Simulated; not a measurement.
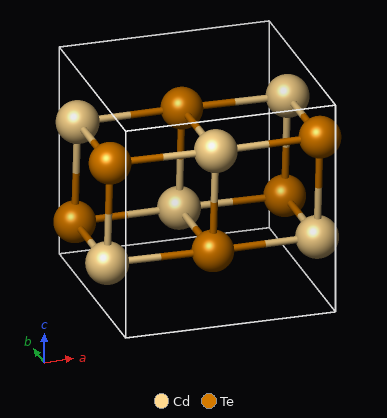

Drawn in the ball-and-stick manner and seen from a general direction. One conventional unit cell is framed, with atoms on its boundary repeated.

The lattice constants are a = 5.947 Å, b = 6.004 Å, c = 6.091 Å, α = 90.00°, β = 90.00°, γ = 90.00°.

**What is the chemical formula?**

CdTe. The cell holds 4 Cd, 4 Te, counting shared atoms by their share.

**What lattice type does the structure have?**

Base-centred orthorhombic.

**What space-group symmetry does the structure have?**

Cmcm (No. 63), with Cd on 4c and Te on 4c.

**What kind of network do the bonds form?**

The bonds build a three-dimensional framework.

Its origin is a structure listed in the Materials Project. The cell was then strained or its atoms displaced on purpose. It went into a calculation with the program.

Timing: a run of the calculation behind this (4 atoms in its input) took 11 s on one thread of Intel Xeon 6975P-C (Granite Rapids), with a peak memory of 0.63 GiB. The host was shared, so the time is rough. The program was a development build.
